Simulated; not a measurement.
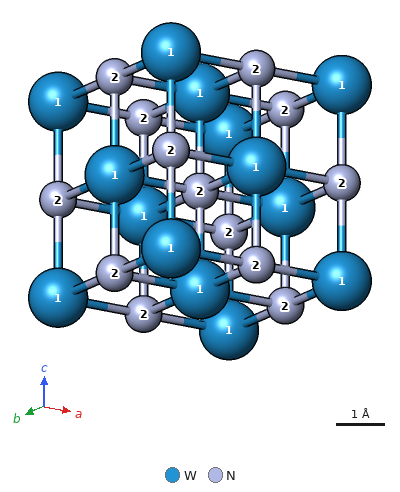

Fig. 1: The input geometry (ball-and-stick view of the cell 4 times as large as that of the calculation, set on its symmetry axes, seen at an oblique angle; atoms are numbered from 1 in the order of the input).

WN: geometry relaxation

System: WN (Fm-3m, 2 atoms in the cell).
Method: DFT PBE, scalar-relativistic, plane waves, PAW, no spin polarisation.

The structure derives from an entry of the Crystallography Open Database. Figures and captions count atoms from 1; the log counts them from 0 in places.

**What the program printed**
```
Engine: dft, aarch64-unknown-linux-gnu
Pseudopotentials: kind: paw
Pseudopotential: W, paw, valence charge 14, recommended cutoff 420 eV (normal), W.paw
Pseudopotential: N, paw, valence charge 5, recommended cutoff 420 eV (normal), N.paw
Functional definition: PBE
  parameter kappa = 0.804
  parameter beta = 0.06672455060314922
  exchange = pbe_x(kappa = kappa, mu = beta*pi^2/3)
  correlation = pbe_c(beta = beta)
Crystal: 2 atoms, lattice volume = 20.598 Å³
Basis set: ecut = 420 eV, 411 PW (Γ), exchange–correlation on 48×48×48 points (8 copies of the dense FFT grid, shifted against one another)
Bands: 14, of which v1, the nominal top of the filled ones, is band 10 counted from 1 (9 counted from 0)
Symmetry: 48 space group operations
Space group: Fm-3m (ITA 225), of the structure as read, at distance tolerance 2.7e-5 Å
k-points: 145 of 4096
Non-local potential: W, projectors of the file, l = 0: 3, l = 1: 2, l = 2: 2, l = 3: 1
Non-local potential: N, projectors of the file, l = 0: 2, l = 1: 2, l = 2: 1
PAW form: soft (Blöchl's): semilocal exchange-correlation on the pseudo side does not see the compensation charge
PAW one-centre angular grid: W, 590 points (default); XC on 64 Gauss nodes
PAW one-centre angular grid: N, 110 points (default); XC on 64 Gauss nodes
Initial density: superposition of atomic densities (neutral atoms: chi_scale 0, normalization atom), corrected by the library's trained network
Initial wavefunctions: pseudopotential atomic-orbital guess
Functional: x = pbe(κ = 0.804, μ = 0.2195149727645171), c = pbe(β = 0.06672455060314922)
SCF iter   1: F=—  HF=-10768.170859 eV  |F-HF|=—  |Δ(HF+E_count)|=         —  Δρ=3.11e-3  dr2=5.55e-4  ethr=1.77e-3  ⟨swp⟩=5.0  Hψ=9344  notcnv=0
preconditioner: auto → none  [metal: Δε(μ)=0.010 eV  Ē_g=11.211 eV  σ=0.100 eV  W_gap=0.05  n_scr=8 (ndim 8)  ℏωp=27.1 eV  f_vac=0.000  D(μ)=1.29/eV (n_scr^D=14)  sad-step TF]
SCF iter   2: F=—  HF=-10768.171801 eV  |F-HF|=—  |Δ(HF+E_count)|=   9.43e-4  Δρ=1.81e-3  dr2=2.06e-4  ethr=2.92e-6  ⟨swp⟩=2.2  Hψ=4150  notcnv=0
SCF iter   3: F=—  HF=-10768.172073 eV  |F-HF|=—  |Δ(HF+E_count)|=   2.72e-4  Δρ=2.12e-4  dr2=5.90e-6  ethr=1.08e-6  ⟨swp⟩=2.1  Hψ=2688  notcnv=0
SCF iter   4: F=—  HF=-10768.172070 eV  |F-HF|=—  |Δ(HF+E_count)|=   2.44e-6  Δρ=5.39e-5  dr2=1.11e-7  ethr=3.11e-8  ⟨swp⟩=2.0  Hψ=3287  notcnv=0
iter 5 did not close the SCF: its close was put off for the readings that it lacked (scf_convergence_deferred on its scf_iter line)
SCF iter   5: F=-10768.172071 eV  HF=-10768.172071 eV  |F-HF|=3.10e-9  |Δ(HF+E_count)|=   2.33e-7  Δρ=7.06e-6  dr2=3.17e-9  ethr=5.82e-10  ⟨swp⟩=2.2  Hψ=2781  notcnv=0
SCF iter   6: F=-10768.172071 eV  HF=-10768.172071 eV  |F-HF|=5.71e-10  |Δ(HF+E_count)|=   4.00e-9  Δρ=2.45e-6  dr2=7.39e-10  ethr=1.67e-11  ⟨swp⟩=6.1  Hψ=11125  notcnv=0
SCF 1 converged in 6 iterations: F = -10768.172071 eV  dr2 = 7.39e-10
  greatest PAW one-centre occupation: 0.999 electrons in one spin orbital (limit 2), on the W atom at site 0 (counted from 0), in its partial waves of l = 0
relax step   1: F+E_penalty+E_count = -10768.17207072 eV  Δ(F+E_penalty+E_count) = +0.000e0 eV  max|allowed force component| = 1.124e-29 eV/Å  Δτ_max = 0.0000 Å  P = +0.204 GPa  Ω = 20.598 Å³  (6 SCF iters, dr2 threshold 1.00e-7 eV, accepted)
Crystal: 2 atoms, lattice volume = 20.613 Å³
Initial density: handed on by an earlier stage of this run
Initial wavefunctions: those handed on with the density
iter 1 solved again at ethr=2.73e-8 eV; its pass at ethr=3.10e-3 eV (dr2=5.18e-6 eV) is discarded
SCF iter   1: F=—  HF=-10768.172030 eV  |F-HF|=—  |Δ(HF+E_count)|=         —  Δρ=1.51e-4  dr2=5.02e-6  ethr=2.73e-8  ⟨swp⟩=2.0  Hψ=10545  notcnv=0
preconditioner: auto → none  [metal: Δε(μ)=0.010 eV  Ē_g=11.201 eV  σ=0.100 eV  W_gap=0.06  n_scr=8 (ndim 8)  ℏωp=27.1 eV  f_vac=0.000  D(μ)=1.30/eV (n_scr^D=14)]
SCF iter   2: F=—  HF=-10768.172028 eV  |F-HF|=—  |Δ(HF+E_count)|=   2.10e-6  Δρ=5.52e-5  dr2=7.77e-7  ethr=2.64e-8  ⟨swp⟩=1.3  Hψ=2191  notcnv=0
iter 3 did not close the SCF: its close was put off for the readings that it lacked (scf_convergence_deferred on its scf_iter line)
SCF iter   3: F=-10768.172027 eV  HF=-10768.172027 eV  |F-HF|=3.00e-9  |Δ(HF+E_count)|=   1.74e-7  Δρ=6.86e-6  dr2=6.80e-9  ethr=4.09e-9  ⟨swp⟩=1.9  Hψ=2507  notcnv=0
iter 4 did not close the SCF: its close was put off for the readings that it lacked (scf_convergence_deferred on its scf_iter line)
SCF iter   4: F=-10768.172027 eV  HF=-10768.172027 eV  |F-HF|=4.00e-11  |Δ(HF+E_count)|=  3.97e-10  Δρ=1.20e-6  dr2=1.57e-10  ethr=3.58e-11  ⟨swp⟩=2.3  Hψ=2868  notcnv=0
iter 5 did not close the SCF: its close was put off for the readings that it lacked (scf_convergence_deferred on its scf_iter line)
SCF iter   5: F=-10768.172027 eV  HF=-10768.172027 eV  |F-HF|=0.00e0  |Δ(HF+E_count)|=  1.09e-11  Δρ=1.19e-7  dr2=7.46e-13  ethr=1.00e-12  ⟨swp⟩=2.5  Hψ=3015  notcnv=0
SCF iter   6: F=-10768.172027 eV  HF=-10768.172027 eV  |F-HF|=0.00e0  |Δ(HF+E_count)|=    0.00e0  Δρ=1.08e-8  dr2=1.52e-14  ethr=1.00e-12  ⟨swp⟩=3.9  Hψ=7797  notcnv=0
SCF 2 converged in 6 iterations: F = -10768.172027 eV  dr2 = 1.52e-14
relax step   2: F+E_penalty+E_count = -10768.17202738 eV  Δ(F+E_penalty+E_count) = +4.334e-5 eV  max|allowed force component| = 4.832e-30 eV/Å  Δτ_max = 0.0000 Å  P = -0.065 GPa  Ω = 20.613 Å³  energy of the carried Pulay correction = -5.006e-5 eV  (6 SCF iters, dr2 threshold 1.04e-7 eV, accepted)
Crystal: 2 atoms, lattice volume = 20.610 Å³
iter 1 solved again at ethr=1.59e-9 eV; its pass at ethr=3.10e-3 eV (dr2=3.02e-7 eV) is discarded
SCF iter   1: F=—  HF=-10768.172041 eV  |F-HF|=—  |Δ(HF+E_count)|=         —  Δρ=3.65e-5  dr2=2.92e-7  ethr=1.59e-9  ⟨swp⟩=2.0  Hψ=10539  notcnv=0
preconditioner: auto → none  [metal: Δε(μ)=0.017 eV  Ē_g=11.207 eV  σ=0.100 eV  W_gap=0.10  n_scr=8 (ndim 8)  ℏωp=27.1 eV  f_vac=0.000  D(μ)=1.30/eV (n_scr^D=14)]
SCF iter   2: F=—  HF=-10768.172040 eV  |F-HF|=—  |Δ(HF+E_count)|=   1.17e-6  Δρ=1.32e-5  dr2=4.41e-8  ethr=1.53e-9  ⟨swp⟩=1.3  Hψ=2208  notcnv=0
iter 3 did not close the SCF: its close was put off for the readings that it lacked (scf_convergence_deferred on its scf_iter line)
SCF iter   3: F=-10768.172040 eV  HF=-10768.172040 eV  |F-HF|=2.18e-10  |Δ(HF+E_count)|=   9.93e-9  Δρ=1.71e-6  dr2=4.47e-10  ethr=2.32e-10  ⟨swp⟩=1.9  Hψ=2491  notcnv=0
iter 4 did not close the SCF: its close was put off for the readings that it lacked (scf_convergence_deferred on its scf_iter line)
SCF iter   4: F=-10768.172040 eV  HF=-10768.172040 eV  |F-HF|=1.82e-12  |Δ(HF+E_count)|=  3.46e-11  Δρ=2.87e-7  dr2=8.10e-12  ethr=2.35e-12  ⟨swp⟩=2.3  Hψ=2736  notcnv=0
iter 5 did not close the SCF: its close was put off for the readings that it lacked (scf_convergence_deferred on its scf_iter line)
SCF iter   5: F=-10768.172040 eV  HF=-10768.172040 eV  |F-HF|=3.64e-12  |Δ(HF+E_count)|=  1.82e-12  Δρ=2.76e-8  dr2=4.29e-14  ethr=1.00e-12  ⟨swp⟩=1.0  Hψ=2030  notcnv=0
iter 6 did not close the SCF: its close was put off for the readings that it lacked (scf_convergence_deferred on its scf_iter line)
SCF iter   6: F=-10768.172040 eV  HF=-10768.172040 eV  |F-HF|=0.00e0  |Δ(HF+E_count)|=  3.64e-12  Δρ=4.74e-9  dr2=2.10e-15  ethr=1.00e-12  ⟨swp⟩=1.0  Hψ=2030  notcnv=0
SCF iter   7: F=-10768.172040 eV  HF=-10768.172040 eV  |F-HF|=5.46e-12  |Δ(HF+E_count)|=  1.82e-12  Δρ=1.09e-9  dr2=2.57e-16  ethr=1.00e-12  ⟨swp⟩=2.9  Hψ=6387  notcnv=0
SCF 3 converged in 7 iterations: F = -10768.172040 eV  dr2 = 2.57e-16
relax step   3: F+E_penalty+E_count = -10768.17204016 eV  Δ(F+E_penalty+E_count) = -1.278e-5 eV  max|allowed force component| = 3.813e-30 eV/Å  Δτ_max = 0.0000 Å  P = -0.000 GPa  Ω = 20.610 Å³  energy of the carried Pulay correction = -3.803e-5 eV  (7 SCF iters, accepted)
Initial wavefunctions: pseudopotential atomic-orbital guess (no wavefunctions were taken with the density)
iter 1 solved again at ethr=1.71e-8 eV; its pass at ethr=3.10e-3 eV (dr2=3.24e-6 eV) is discarded
SCF iter   1: F=—  HF=-10768.172093 eV  |F-HF|=—  |Δ(HF+E_count)|=         —  Δρ=4.83e-6  dr2=7.24e-10  ethr=1.71e-8  ⟨swp⟩=3.4  Hψ=15764  notcnv=0
preconditioner: auto → none  [metal: Δε(μ)=0.017 eV  Ē_g=11.207 eV  σ=0.100 eV  W_gap=0.09  n_scr=8 (ndim 8)  ℏωp=27.1 eV  f_vac=0.000  D(μ)=1.30/eV (n_scr^D=14)]
SCF iter   2: F=—  HF=-10768.172092 eV  |F-HF|=—  |Δ(HF+E_count)|=   1.12e-7  Δρ=2.31e-6  dr2=1.53e-10  ethr=3.81e-12  ⟨swp⟩=2.8  Hψ=3959  notcnv=0
iter 3 did not close the SCF: its close was put off for the readings that it lacked (scf_convergence_deferred on its scf_iter line)
SCF iter   3: F=-10768.172092 eV  HF=-10768.172092 eV  |F-HF|=1.09e-11  |Δ(HF+E_count)|=  2.89e-10  Δρ=3.25e-7  dr2=1.27e-11  ethr=1.00e-12  ⟨swp⟩=2.0  Hψ=2820  notcnv=0
iter 4 did not close the SCF: its close was put off for the readings that it lacked (scf_convergence_deferred on its scf_iter line)
SCF iter   4: F=-10768.172092 eV  HF=-10768.172092 eV  |F-HF|=1.82e-12  |Δ(HF+E_count)|=  5.46e-12  Δρ=1.09e-7  dr2=8.77e-13  ethr=1.00e-12  ⟨swp⟩=1.0  Hψ=2030  notcnv=0
iter 5 did not close the SCF: its close was put off for the readings that it lacked (scf_convergence_deferred on its scf_iter line)
SCF iter   5: F=-10768.172092 eV  HF=-10768.172092 eV  |F-HF|=0.00e0  |Δ(HF+E_count)|=  1.82e-12  Δρ=1.04e-8  dr2=2.08e-14  ethr=1.00e-12  ⟨swp⟩=1.0  Hψ=2030  notcnv=0
iter 6 did not close the SCF: its close was put off for the readings that it lacked (scf_convergence_deferred on its scf_iter line)
SCF iter   6: F=-10768.172092 eV  HF=-10768.172092 eV  |F-HF|=3.64e-12  |Δ(HF+E_count)|=  3.64e-12  Δρ=3.80e-9  dr2=1.25e-15  ethr=1.00e-12  ⟨swp⟩=1.0  Hψ=2030  notcnv=0
SCF iter   7: F=-10768.172092 eV  HF=-10768.172092 eV  |F-HF|=9.09e-12  |Δ(HF+E_count)|=  1.82e-12  Δρ=3.12e-10  dr2=8.21e-18  ethr=1.00e-12  ⟨swp⟩=2.1  Hψ=5498  notcnv=0
SCF 4 converged in 7 iterations: F = -10768.172092 eV  dr2 = 8.21e-18
relax step   4: F+E_penalty+E_count = -10768.17209244 eV  Δ(F+E_penalty+E_count) = -5.228e-5 eV  max|allowed force component| = 4.536e-30 eV/Å  Δτ_max = 0.0000 Å  P = +0.003 GPa  Ω = 20.610 Å³  stress off target by 2.60e-3 GPa  SCF on the basis re-selected at this cell (its energy is not comparable with the rows above)  (7 SCF iters)
```

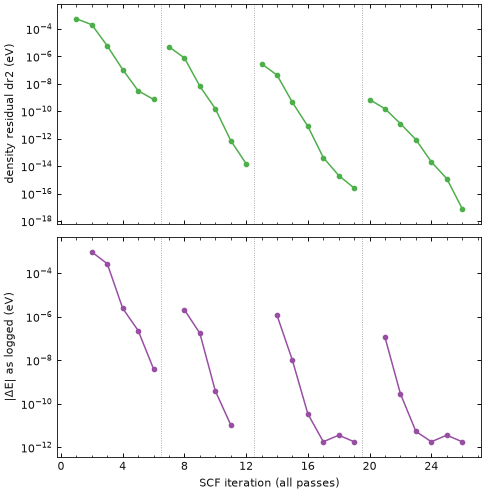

Fig. 2: Convergence of the self-consistent field: density residual dr2 and size of the energy change against the SCF iteration. The dotted lines part the SCF passes of the relaxation: geometry steps, rejected trials and re-solves on a re-selected basis. The passes take 6, 6, 7 and 7 iterations.

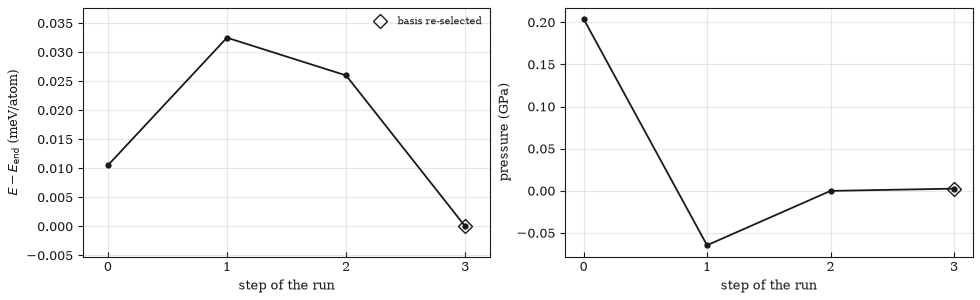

Fig. 3: Progress of the relaxation, step by step (the first geometry is step 0 here and step 1 in the log). The energy rises by next to nothing (0.0 meV per atom) in 2 geometry steps. All forces vanish by symmetry, so only the cell relaxes. Pressure: 0.20 GPa at the start and 0.00 GPa at the end. The atoms keep their places (all moves are under 0.005 Å). The lattice vectors keep their values. The space group stays Fm-3m (No. 225). A last SCF at the same geometry on a re-selected plane-wave basis shifts the energy by next to nothing (0.0 meV per atom).

```
basis re-selected at this cell: Δ(F+E_penalty+E_count) = -5.228e-5 eV, ΔP = +0.003 GPa vs the last step (what re-selecting the basis moved, of the pressure what is left beyond the Pulay correction that the steps carried, after the strain that the cell walked since its last selection, with what the two solves' SCF thresholds leave and, on support functions, any second-order correction that the steps lacked; it is no measure of the basis error at this ecutwfc). This SCF's stress stands 2.60e-3 GPa from its target on what of the cell is left free (relax.cell.stress_tol is 5.00e-2 GPa) and its largest allowed force component is 4.54e-30 eV/Å (relax.f_tol is 5.00e-3 eV/Å): within both
SCF converged after 7 iterations
Free energy (F): -10768.172092 eV
Harris-Foulkes:  -10768.172092 eV  (|F-HF|=9.09e-12)
Internal energy: -10768.165598 eV  (E = F + TS)
E sigma→0 (E₀):  -10768.168845 eV
Entropy (-TS):   -0.006495 eV (-3.247 meV/atom)
Fermi energy:    22.760329 eV
--- Per-component energies (eV) ---
  E_band       = -44.400934
  E_kinetic    = 584.980539
  E_local      = -691.518196  (includes V_loc(G=0)·N_el)
  E_nonlocal   = 46.407374
  E_hartree    = 238.129076
  E_xc         = -327.503343
  E_vxc        = -315.958567  (∫ρ·V_xc dr)
  E_paw        = -8690.064915  (= ΣΔE_a)
  E_vpaw       = -144.570302  (= ΣTr[D̂ρ^β])
  E_aug_tail   = 0.000065  (compensation charges beyond the density's cutoff)
  E_ewald      = -1928.596199
  E_smearing   = -0.006495  (= −TS)
  E_closure    = 0.000000  (closes the sum)
  Σ components = -10768.172092   (vs F -10768.172092, Δ=0.00e0)
--- Forces (eV/Å), atoms counted from 1 ---
  atom   1  W     -0.00000000     0.00000000    -0.00000000
  atom   2  N      0.00000000    -0.00000000     0.00000000
  max |Σ_I F_I| component: 6.71e-30 eV/Å
--- Stress (GPa, compression-positive) ---
        0.002595      -0.000000      -0.000000
       -0.000000       0.002595       0.000000
       -0.000000       0.000000       0.002595
  P = ⅓ Tr σ = 0.0026 GPa (0.026 kbar)
--- Band table (eV; the first three rows and the last of 145) ---
  k-point 0: bands = ["-52.9105", "-16.9402", "-16.9402", "-16.9402", "3.4453", "18.7083", "18.7083", "18.7083", "19.6630", "19.6630", "19.6630", "21.5838", "21.5838", "24.1562"]
  k-point 1: bands = ["-52.9089", "-16.9666", "-16.9428", "-16.9428", "3.5365", "18.0789", "18.2610", "18.2610", "19.8400", "19.8400", "20.0125", "22.0547", "22.0547", "24.4510"]
  k-point 2: bands = ["-52.9044", "-17.0414", "-16.9502", "-16.9502", "3.8018", "16.9794", "17.4542", "17.4542", "20.1857", "20.1857", "20.4214", "23.1054", "23.1054", "25.1993"]
  k-point 144: bands = ["-52.8548", "-17.3409", "-17.3409", "-17.1803", "5.4512", "14.7975", "15.3868", "15.3868", "21.8114", "21.8114", "24.7949", "25.5836", "25.9884", "32.1029"]
--- Relaxed structure (3 steps of the walk, 3 accepted, 1 SCFs on fresh bases) ---
  F+E_penalty+E_count = -10768.17209244 eV   max|allowed force component| = 4.536e-30 eV/Å   (the final SCF, on the basis selected at the relaxed cell)
  cell:  # Å, volume = 20.6098 Å³
    - [5.350140634540369e-34, 2.176110435187751, 2.176110435187751]
    - [2.176110435187751, 8.916901057567282e-34, 2.176110435187751]
    - [2.176110435187751, 2.176110435187751, 2.1655331139806256e-34]
  atoms:
    - { symbol: W, position: [9.364921730260414e-38, -1.1526057514108806e-37, -2.161135783876433e-37] }
    - { symbol: N, position: [0.5, 0.5, 0.5] }
```

**Trajectory as extended XYZ (Å, eV, eV/Å), 4 frames, from step=1 to step=4**
```
2
Lattice="0.0000 2.1757 2.1757 2.1757 0.0000 2.1757 2.1757 2.1757 0.0000" Properties=species:S:1:pos:R:3:forces:R:3 step=1 energy=-10768.17207 pressure_GPa=0.20
W     0.0000    0.0000    0.0000    0.0000   0.0000   0.0000
N     2.1757    2.1757    2.1757    0.0000   0.0000   0.0000
2
Lattice="0.0000 2.1762 2.1762 2.1762 0.0000 2.1762 2.1762 2.1762 0.0000" Properties=species:S:1:pos:R:3:forces:R:3 step=2 energy=-10768.17203 pressure_GPa=-0.06
W     0.0000    0.0000    0.0000    0.0000   0.0000   0.0000
N     2.1762    2.1762    2.1762    0.0000   0.0000   0.0000
2
Lattice="0.0000 2.1761 2.1761 2.1761 0.0000 2.1761 2.1761 2.1761 0.0000" Properties=species:S:1:pos:R:3:forces:R:3 step=3 energy=-10768.17204 pressure_GPa=-0.00
W     0.0000    0.0000    0.0000    0.0000   0.0000   0.0000
N     2.1761    2.1761    2.1761    0.0000   0.0000   0.0000
2
Lattice="0.0000 2.1761 2.1761 2.1761 0.0000 2.1761 2.1761 2.1761 0.0000" Properties=species:S:1:pos:R:3:forces:R:3 step=4 energy=-10768.17209 pressure_GPa=0.00
W     0.0000    0.0000    0.0000    0.0000   0.0000   0.0000
N     2.1761    2.1761    2.1761    0.0000   0.0000   0.0000
```

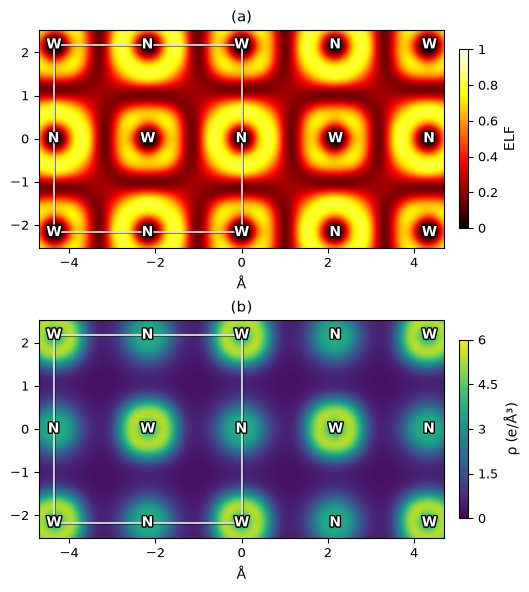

Fig. 4: (a) ELF; (b) valence electron density on the (001) plane of the conventional cell. The plane passes through W and N nuclei. W–N (2.18 Å): ρ at the midpoint is about 0.59 e/Å³; the ELF is about 0.15 at the midpoint; no shared pair; the contact is polar. Away from the nuclei the density in this plane falls to 0.26 e/Å³ at its lowest. The strong features right at W lie inside the PAW spheres (semicore, d or f shells) and say nothing about bonding. In a PAW calculation such maps are meaningful between the atoms, not at the nuclei.

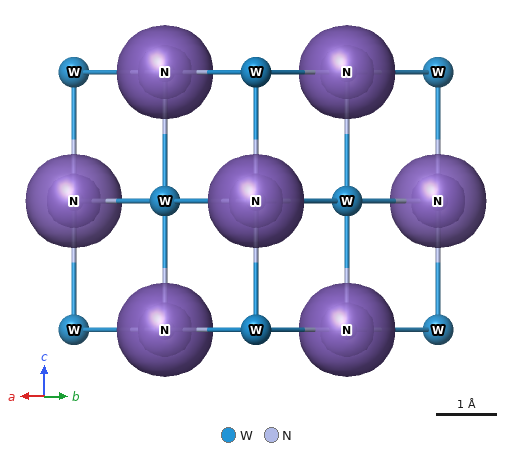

Fig. 5: Isosurface of the electron localisation function at 0.7 (purple), seen along [110]. Core shells and regions of very low density are left out. Sticks mark near contacts. The outline is the cell set on symmetry axes. Along the contacts the grid gives the following. W–N (2.18 Å): the ELF is about 0.15 at the midpoint; no shared pair; the contact is polar.

This output came from the following input.

**The input**
```yaml
crystal:
  lattice:
    - [0.0, 2.1756973525, 2.1756973525]
    - [2.1756973525, 0.0, 2.1756973525]
    - [2.1756973525, 2.1756973525, 0.0]
  atoms:
    - { symbol: W, position: [0.0, 0.0, 0.0] }
    - { symbol: "N", position: [0.5, 0.5, 0.5] }
basis:
  ecutwfc: 420
kpoints:
  mp_grid: { grid: [16, 16, 16] }
hamiltonian:
  xc: pbe
scf:
  occupations: { method: gaussian, width: 0.1 }
output:
  forces: true
  stress: true
  eigenvalues: true
  write_density: true
  write_potential: true
  elf: true
  volumetric_format: npy
relax:
  adjacent_minimum: "off"
  f_tol: 0.005
  max_steps: 80
  cell: { stress_tol: 0.05 }
```

Launch command:
```bash
dft run input.yaml --threads 1 --pin off --max-ram 2560MiB --backend cpu --events-out ev --progress --plain --runs-dir out
```

**Key numbers**

```json
{"quantity": "outcome", "value": "converged"}
{"quantity": "space group (tolerance 0.01 Å)", "value": "Fm-3m (225)"}
{"quantity": "electrons treated", "value": "19"}
{"quantity": "free energy", "value": "−10768.1721 eV"}
{"quantity": "Fermi energy", "value": "22.760 eV"}
{"quantity": "gap on the k-point mesh", "value": "none (metallic)"}
{"quantity": "pressure", "value": "0.00 GPa"}
{"quantity": "final volume", "value": "20.61 Å³"}
{"quantity": "largest force (length of the vector) at the end", "value": "under 0.001 eV/Å"}
{"quantity": "final cell", "value": "a = 3.077 Å, b = 3.077 Å, c = 3.077 Å, α = 60.00°, β = 60.00°, γ = 60.00°"}
{"quantity": "hardware", "value": "1 thread of Arm Neoverse V1, 24 GiB of memory available, shared host"}
{"quantity": "wall time", "value": "13 s"}
{"quantity": "peak memory", "value": "0.33 GiB"}
```

**Notes**

Spin–orbit coupling is left out, which matters for W. The cell holds an odd number of electrons but the run has no spin polarisation.
